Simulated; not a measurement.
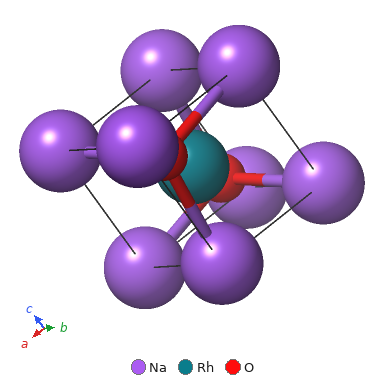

System: NaRhO₂, space group R-3m (No. 166). The picture shows the cell.

Input of the run:
```
crystal:
  lattice:
    - [1.5580869638, 0.899561928, 5.1068750521]
    - [-1.5580869638, 0.899561928, 5.1068750521]
    - [0.0, -1.799123856, 5.1068750521]
  atoms:
    - { symbol: Na, position: [0.0, 0.0, 0.0] }
    - { symbol: Rh, position: [0.5, 0.5, 0.5] }
    - { symbol: O, position: [0.766324261, 0.766324261, 0.766324261] }
    - { symbol: O, position: [0.233675739, 0.233675739, 0.233675739] }
kpoints:
  mp_grid: { grid: [8, 8, 8] }
hamiltonian:
  xc: r2scan
scf:
  occupations: { method: fixed }
dielectric: {}
```

Run as:
```bash
dft run input.yaml --threads 2 --pin off --max-ram 2211MiB --backend cpu --events-out ev --progress --plain --runs-dir out
```

Computed with an electronic-structure code: Born effective charges by linear response at the zone centre, in units of the proton charge, Cartesian axes of the given cell; DFT, r2SCAN, plane waves, PAW. Level: r2SCAN, no spin polarisation.

- periodic directions: 3
- potentials: PAW
- wave cutoff: 500 eV
- k mesh: 8×8×8

Predict the mean Born effective charge of each atom. The cases: Na; Rh; O 1; O 2.

The largest in size is that of Rh, 2.59 e, and the charges add up to 0.00 e. Rh is the most anisotropic: its diagonal components run from 0.82 to 3.47 e. The Born charge xx, in e, is 0.994 for Na, 3.472 for Rh, −2.233 for O 1 and −2.233 for O 2. The Born charge zz, in e, is 1.551 for Na, 0.823 for Rh, −1.187 for O 1 and −1.187 for O 2.

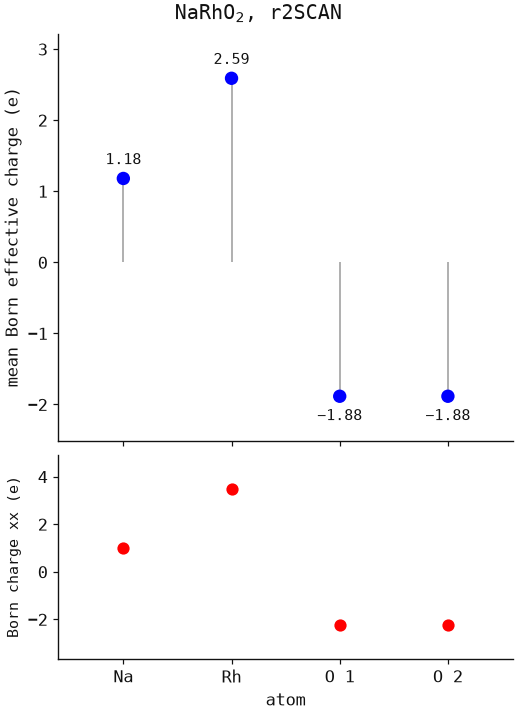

Time and hardware: the run behind this (4 atoms in its input) took 3.6 min (wall time) on 2 threads of Arm Neoverse V1, with a peak memory of 1.6 GiB. The host was shared, and the program was a development build.
